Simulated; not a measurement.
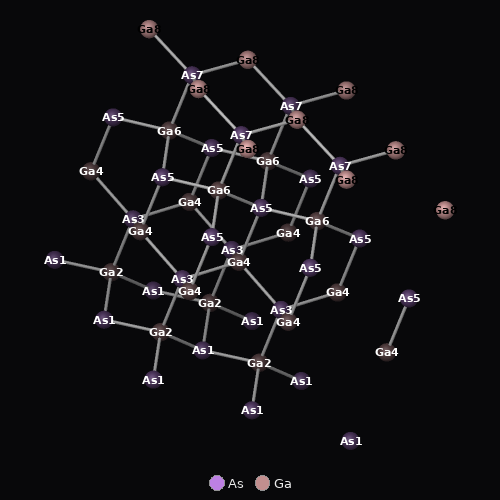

The system is Cl on a GaAs(001) slab cut from the P6_3mc phase, its upper half relaxed before the scan (8 atoms of substrate and one adsorbate in a 1 × 1 cell); the picture shows it without the atoms that are moved over the map. Cl is moved over the surface cell; relaxed at each place: the height of the adsorbate's atoms; substrate rigid; the origin of the map has the adsorbate above Ga8. Places are given modulo a cell vector. The map is drawn in real space over the plane of the surface. The grid has 9 × 9 points; 18 points were computed and 62 follow by symmetry. At 1 point there is no value. All energies are given in eV relative to the lowest grid point. With one adsorbate in each 1 × 1 cell, its nearest image is 4.0 Å away, so neighbouring adsorbates interact. Computed with DFT PBE, scalar-relativistic, plane waves, PAW. Settings: cutoff 420 eV, k-mesh 9×9×1, gaussian smearing 0.05 eV, spin-polarised.

Range: position of Cl9 along the first surface vector from 0.000 to 0.889; position of Cl9 along the second surface vector from 0.000 to 0.889.

### What will the energy surface look like?

The lowest grid point is at the top site over a surface Ga atom, (0/9, 0/9) of the cell vectors. It is the only kind of minimum in the scanned range. The highest grid point, a threefold hollow over a second-layer As atom, (3/9, 6/9) of the cell vectors, lies 1.32 eV above the lowest. On the interpolated surface the easiest way out of the lowest well to its copy in the next cell or period passes a barrier of about 0.7 eV. At the lowest point the adsorbate has 1 Ga at 2.17 Å as nearest neighbours, at the highest 1 As at 2.76 Å. Its relaxed height above the top atom is 2.17 Å at the lowest and 2.01 Å at the highest point.

```
second ↓, first →   0/9   1/9   2/9   3/9   4/9   5/9   6/9   7/9   8/9
              8/9  0.04  0.12  0.34  0.74  1.00  0.74  0.34  0.12  0.04
              7/9  0.16  0.34  0.73  1.14  1.14  0.73  0.34  0.16  0.10
              6/9  0.41  0.74  1.14  1.32  1.14  0.74  0.41  0.26  0.26
              5/9  0.75  1.00  1.14  1.14  1.00  0.75  0.53  0.45  0.53
              4/9  0.75  0.74  0.73  0.74  0.75  0.72  0.67  0.67  0.72
              3/9  0.41  0.34  0.34  0.41  0.53  0.67     –  0.67  0.53
              2/9  0.16  0.12  0.16  0.26  0.45  0.67  0.67  0.45  0.26
              1/9  0.04  0.04  0.10  0.26  0.53  0.72  0.53  0.26  0.10
              0/9  0.00  0.04  0.16  0.41  0.75  0.75  0.41  0.16  0.04
```

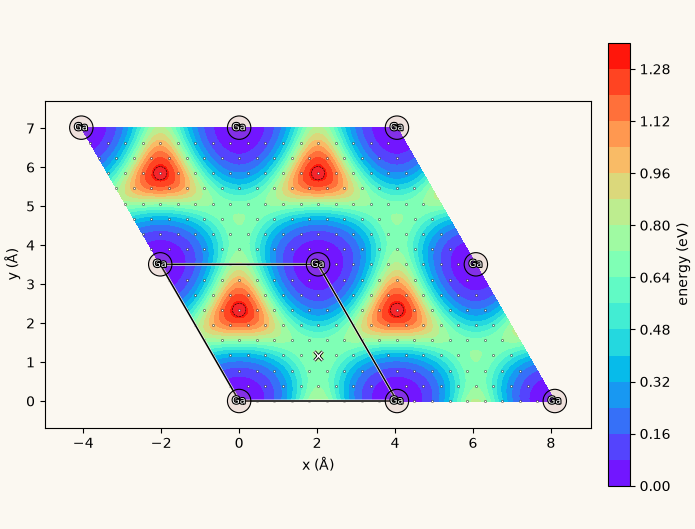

Drawn: filled contours, crosses at grid points without a value, dots at the grid points, labelled circles for the atoms of the top layer and small ones for the second layer, the outline of one cell of the 2 × 2 shown. Between grid points the surface is interpolated.

The whole map (18 points run) took 83 min on 4 threads of Arm Neoverse V2, on a shared host.

PAW datasets: the set soft_1.
